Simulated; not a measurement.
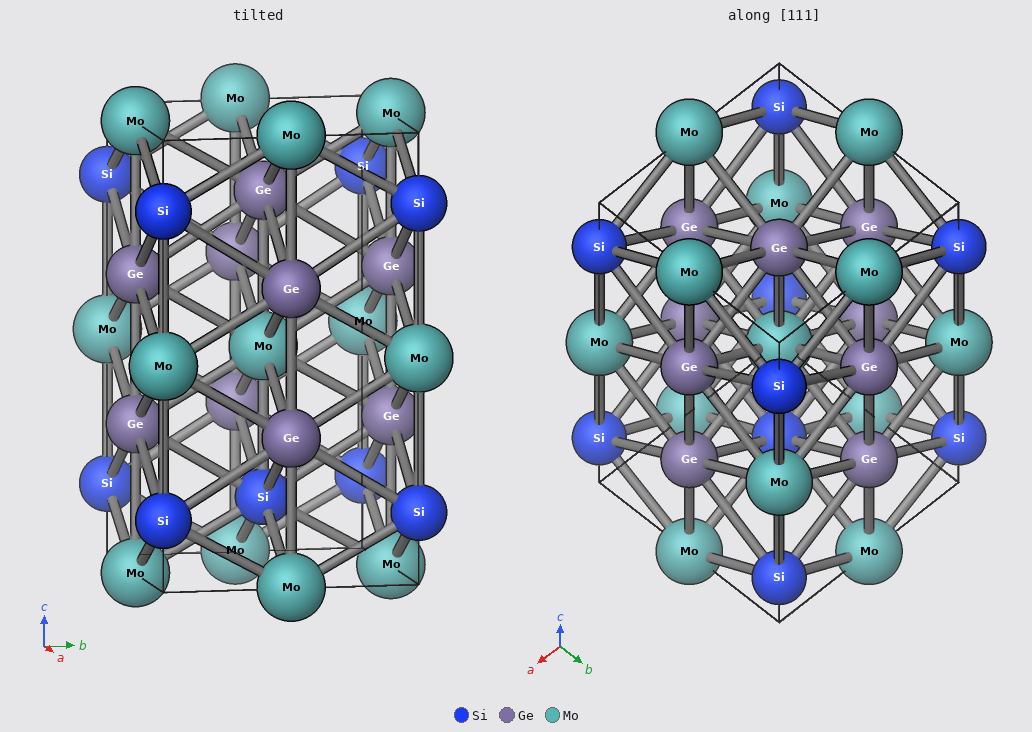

The crystal in a ball-and-stick representation, seen slightly off an axis and along [111]. The conventional unit cell is outlined; an atom on or near a face, edge or corner is repeated at each equivalent position. Cell: a = 4.656 Å, b = 4.656 Å, c = 8.131 Å, α = 90.00°, β = 90.00°, γ = 90.00°.

What is this?

The stoichiometry is Si3Ge5Mo4. The symmetry is that of P4mm (No. 99), on a primitive tetragonal lattice. One cell contains 3 Si, 5 Ge, 4 Mo, 12 atoms in all. Counting atoms within bonding range gives coordination numbers of Si 10, Ge 10 and Mo 10. Some metal-metal contacts may not be counted.

The cell started as a structure as deposited in the Crystallography Open Database, with elements exchanged, so it need not be a known form of the compound. Relaxation method: DFT PBE, scalar-relativistic, plane waves, PAW.

A run of the PBE cell relaxation behind this (12 atoms in its input) took 3.1 min on 2 threads of Intel Xeon Platinum 8488C (Sapphire Rapids), with a peak memory of 0.99 GiB. The host was shared with other jobs. The program was a development build.
